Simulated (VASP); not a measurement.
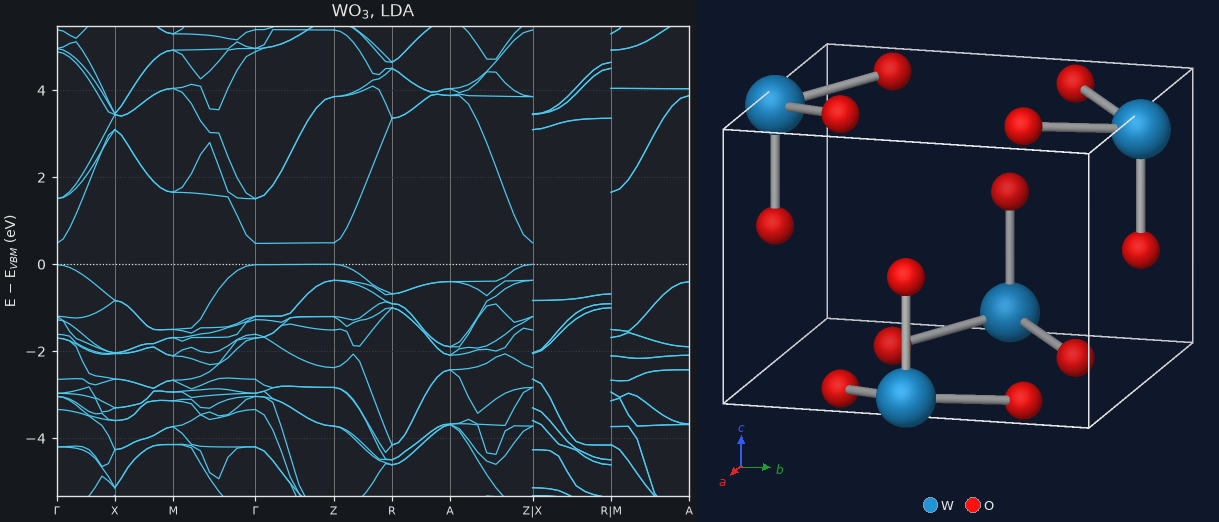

Band structure, beside the structure. Energies are counted from the top of the valence band.

System: WO₃, space group P4/nmm (No. 129), 8 atoms in the cell; a = 5.303 Å, c = 3.935 Å (tetragonal axes).

Method: LDA, VASP PAW LDA potentials, release 64 (W_sv, O), no spin polarisation, no spin-orbit coupling, 4×4×5 k mesh, 520 eV cutoff, Fermi-Dirac smearing of 0.05 eV (VASP 6.6.1).

### What does the band structure say about the gap?

A semiconductor. The gap along this path is 0.48 eV, from the valence-band top at Z to the conduction-band bottom at Γ; the smallest direct gap, at Γ, is only slightly larger at 0.49 eV. At Z the lowest conduction band lies only 0.01 eV higher. At Γ the top valence band lies only 0.01 eV lower.

### How much do the top valence band and the lowest conduction band disperse along the path?

The top valence band spans 1.5 eV and the lowest conduction band 3.4 eV.

The cell was measured hot, at 1200 K. Spin-orbit coupling is left out, which matters for W. LDA, GGA and most meta-GGA functionals understate gaps. The usual form of WO3 is monoclinic.

Timing: the LDA band structure behind this (8 atoms in its input) took 4.9 min (wall time) on one MPI rank of Intel Xeon Platinum 8259CL (Skylake/Cascade Lake). Command: `mpirun -np 1 vasp_std > vasp.out`. The host was shared with other jobs.
